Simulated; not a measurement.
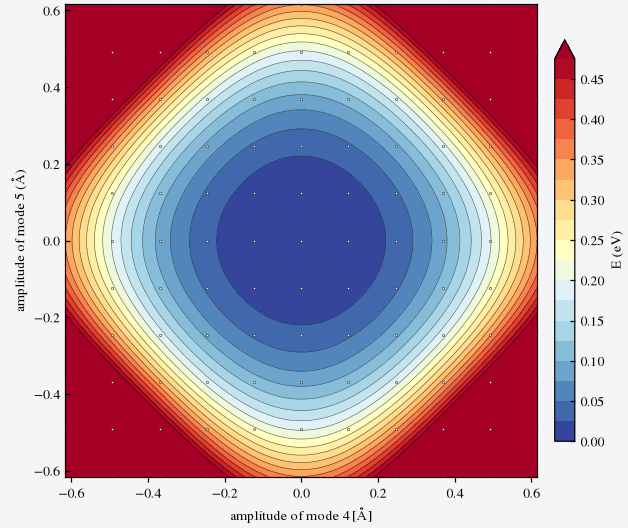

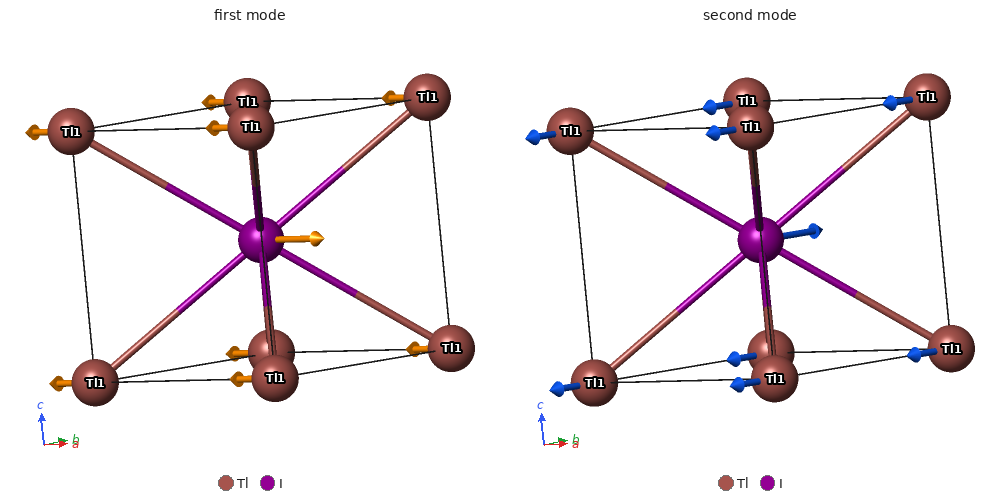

Energy landscape of TlI (Pm-3m, No. 221; 2 atoms in the cell). The energy is mapped over two normal modes frozen in (zone-centre modes of the 2-atom cell of this scan). The first coordinate is: amplitude of mode 4 (32 cm⁻¹), largest displacement; the second: amplitude of mode 5 (32 cm⁻¹), largest displacement. Nothing is relaxed (the cell and all other modes fixed). The scan uses an 11 × 11 grid; 21 points were computed and 100 follow by symmetry. Points are written as (first, second). Energies: eV per cell, counted from the lowest grid point. All numbers below come from DFT PBE+D3(BJ), scalar-relativistic, plane waves, PAW. Settings: cutoff 420 eV, k-mesh 6×6×6, gaussian smearing 0.05 eV, no spin polarisation.

The picture shows filled contours, dots at the grid points, one colour for all values above the top of the scale. Between grid points the surface is interpolated. The second picture is the structure at the lowest point

> Summarise what can be read from the map.

The lowest grid point is at (0.000 Å, 0.000 Å). No other kind of well shows on this grid. The highest grid point, (−0.616 Å, −0.616 Å), lies 1.92 eV above the lowest. The gap on the k-mesh is 1.6 eV at the lowest point and runs from 0.6 to 1.7 eV over the map.

The values on the grid:

```tsv
second ↓, first →	−0.616	−0.493	−0.370	−0.246	−0.123	0.000	0.123	0.246	0.370	0.493	0.616
0.616	1.92	1.32	0.86	0.56	0.40	0.35	0.40	0.56	0.86	1.32	1.92
0.493	1.32	0.88	0.56	0.35	0.23	0.20	0.23	0.35	0.56	0.88	1.32
0.370	0.86	0.56	0.33	0.19	0.12	0.09	0.12	0.19	0.33	0.56	0.86
0.246	0.56	0.35	0.19	0.09	0.05	0.03	0.05	0.09	0.19	0.35	0.56
0.123	0.40	0.23	0.12	0.05	0.02	0.01	0.02	0.05	0.12	0.23	0.40
0.000	0.35	0.20	0.09	0.03	0.01	0.00	0.01	0.03	0.09	0.20	0.35
−0.123	0.40	0.23	0.12	0.05	0.02	0.01	0.02	0.05	0.12	0.23	0.40
−0.246	0.56	0.35	0.19	0.09	0.05	0.03	0.05	0.09	0.19	0.35	0.56
−0.370	0.86	0.56	0.33	0.19	0.12	0.09	0.12	0.19	0.33	0.56	0.86
−0.493	1.32	0.88	0.56	0.35	0.23	0.20	0.23	0.35	0.56	0.88	1.32
−0.616	1.92	1.32	0.86	0.56	0.40	0.35	0.40	0.56	0.86	1.32	1.92
```

Each point was launched as `dft run input.yaml --threads 1 --pin off --max-ram 2048MiB --backend cpu --events-out ev --progress --plain --runs-dir out`. The whole map (21 points run) took 3.3 min on 1 thread of Arm Neoverse V1, on a shared host.
